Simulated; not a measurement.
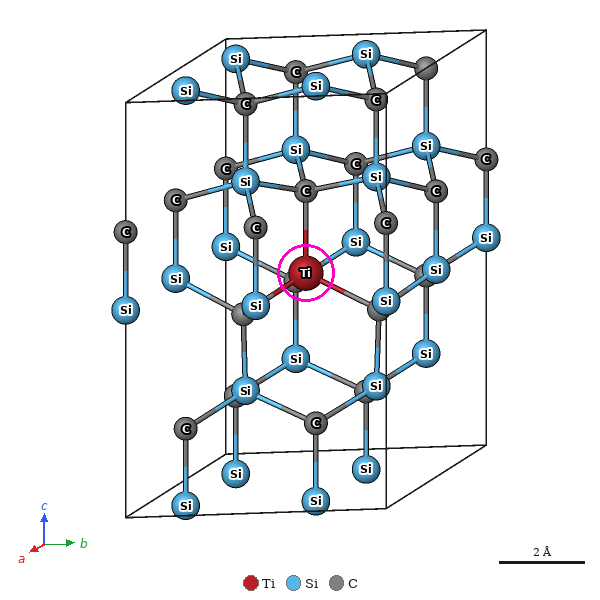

View slightly off an axis, drawn as a ball-and-stick model. The parallelepiped is the supercell. The host is SiC, in a cell of 32 sites, and the cell is neutral. A ring marks the defect's site.

Question: What kind of defect was put in?

Answer: Titanium on a silicon site (a substitutional impurity). It is bonded to four C in a tetrahedral arrangement at about 2.0 Å.

Method used: DFT PBE, scalar-relativistic, plane waves, PAW. It ran with a plane-wave cutoff of 420 eV, 4×4×2 k-mesh, Gaussian smearing of 0.01 eV, collinear spins.

Question: Is the defect magnetic?

Answer: No net moment in this solution.

The atoms were relaxed in the host's cell with the program, DFT PBE, scalar-relativistic, plane waves, PAW.

Timing: the PBE relaxation behind this (32 atoms in its input) took 2.5 min on 4 threads of Intel Xeon at 2.5 GHz (Skylake/Cascade Lake), with a peak memory of 1.7 GiB. The machine was shared with other jobs. The program was a development build.
